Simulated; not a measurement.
Read the following structure.

```cif
data_structure
_symmetry_space_group_name_H-M 'P 1'
_symmetry_Int_Tables_number 1
_cell_length_a 4.4186
_cell_length_b 7.4887
_cell_length_c 4.4245
_cell_angle_alpha 90.000
_cell_angle_beta 90.000
_cell_angle_gamma 90.000
_cell_volume 146.41
loop_
_atom_site_label
_atom_site_type_symbol
_atom_site_fract_x
_atom_site_fract_y
_atom_site_fract_z
_atom_site_occupancy
Ga1 Ga 0.50000 0.34750 0.07850 1
Ga2 Ga 0.50000 0.84750 0.42150 1
Ga3 Ga 0.50000 0.65250 0.92150 1
Ga4 Ga 0.50000 0.15250 0.57850 1
Ga5 Ga 0.00000 0.84750 0.07850 1
Ga6 Ga 0.00000 0.34750 0.42150 1
Ga7 Ga 0.00000 0.15250 0.92150 1
Ga8 Ga 0.00000 0.65250 0.57850 1
```

### Work out the structure from the coordinates.

The element is gallium. The structure has Cmce (No. 64) symmetry and a base-centred orthorhombic lattice. The cell holds eight atoms.

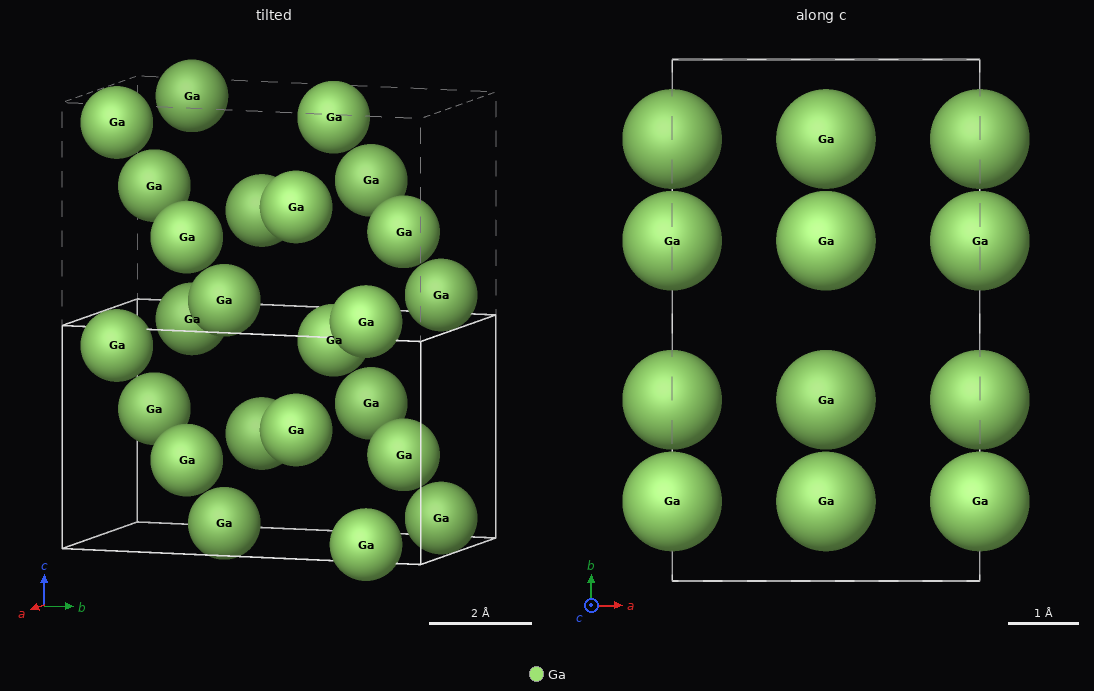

Structure drawing (spheres-only), viewed slightly off an axis and along the c axis. The drawing covers 1×1×2 cells, and the solid lines enclose one conventional unit cell. Colours: gallium green.

The starting point was a structure as deposited in the Crystallography Open Database. The cell was then strained or its atoms displaced on purpose. It was run through an electronic-structure code as a DFT input.

Timing: the run behind this (4 atoms in its input) took 1.7 min (wall time) on one thread of Intel Xeon Platinum 8375C (Ice Lake), with a peak memory of 0.99 GiB. The command was `dft run input.yaml --threads 1 --pin off --max-ram 6144MiB --backend cpu --events-out ev --progress --plain --runs-dir out`. The host was shared, so the time is rough. The program was a development build.
